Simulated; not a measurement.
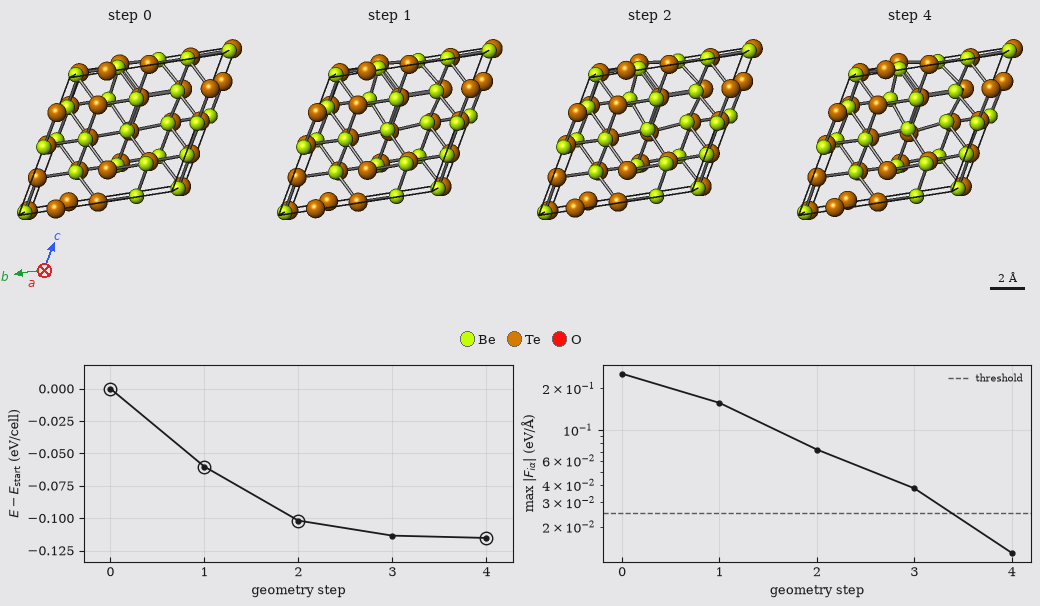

Frames of a relaxation of a defect cell of composition Be16Te16O (cell charge −2), marked on the history of the run. A ball-and-stick model of the cell of the calculation (origin shifted), seen from a free direction.

Case: O interstitial, charge -2, atoms relaxed at the host's cell.

Computed with DFT PBEsol, scalar-relativistic, plane waves, PAW. Set-up: plane-wave cutoff 420 eV; k-point mesh 2 × 2 × 2; occupations gaussian; smearing width 0.01 eV; mesh shifted by (0.5, 0.5, 0.5); no spin polarisation; atoms relaxed in a fixed cell; force threshold 0.025 eV/Å; at most 45 steps.

**Describe the path.**

The energy falls by 0.115 eV per cell of the calculation in 4 geometry steps. Largest force component: 0.25 eV/Å at the start, 0.013 eV/Å at the end. The largest moves, 0.16 Å, are those of Be atoms. Largest moves by element: Be 0.16 Å, Te 0.12 Å. O stays in place. The cell doesn't change. Some distances before and after: O–Te 2.516 → 2.631 Å, Be–Te 2.434 → 2.482 Å, Be–Te 2.404 → 2.360 Å, Be–Te 2.433 → 2.405 Å. Bond angles that change, for instance: Te–Be–Te 115.1° → 126.6°, Be–Te–Be 106.5° → 99.7°, Te–Be–Te 107.4° → 101.4°. Cost: 76 s on 4 threads of Arm Neoverse V1 (shared host), peak memory 1.6 GiB. From step 0 to 1: Be atoms move most (0.08 Å), energy −60.2 meV per cell of the calculation. From step 1 to 2: Te atoms move most (0.05 Å), energy −41.7 meV per cell of the calculation. From step 2 to 4: Te atoms move most (0.05 Å), energy −13.4 meV per cell of the calculation.

```csv
step,"E − E(0), meV/atom","largest force component, eV/Å"
0,0.00,0.2550
1,-1.82,0.1570
2,-3.09,0.0723
3,-3.44,0.0380
4,-3.49,0.0130
```

Limits of the set-up: the cell is charged, on a uniform background, and energies carry no finite-size correction.
